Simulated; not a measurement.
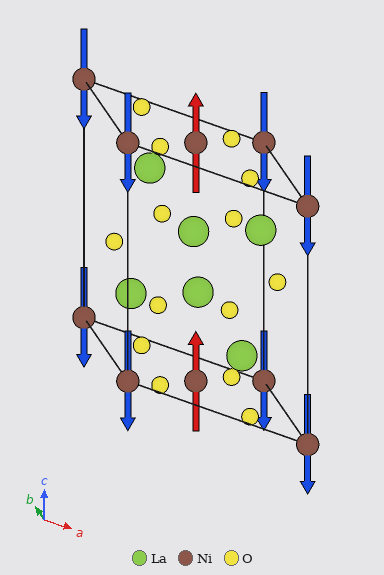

Structure drawing (spheres-only), viewed slightly off an axis. The cell (the run's own, in a reduced setting) is drawn as a box. Arrows are the site magnetic moments above 0.25 μB (those induced on non-metal atoms are left out); longer means larger, and red and blue are up and down (without spin-orbit coupling the axis itself is arbitrary).

This is the lowest state found for La₂NiO₄. Setup: unnamed code, DFT, PAW plane waves, PBE; a kinetic-energy cutoff of 420 eV, k-points about 0.38 Å⁻¹ apart, Fermi-Dirac smearing of 0.1 eV, collinear spins.

Question: What do the arrows say about the order?

Answer: Antiferromagnetic (within this cell). Site moments: 1 Ni +1.3 μB and 1 Ni −1.3 μB. The net spin moment of the whole cell is 0.0 μB.

What is drawn is a structure as deposited in the Crystallography Open Database, scaled to 102.0 % of the listed volume; it hasn't been relaxed. A calculation with the program used it as input.

The run behind this (14 atoms in its input) took 3.6 min (wall time) on 2 threads (processor not recorded). The program was a development build.
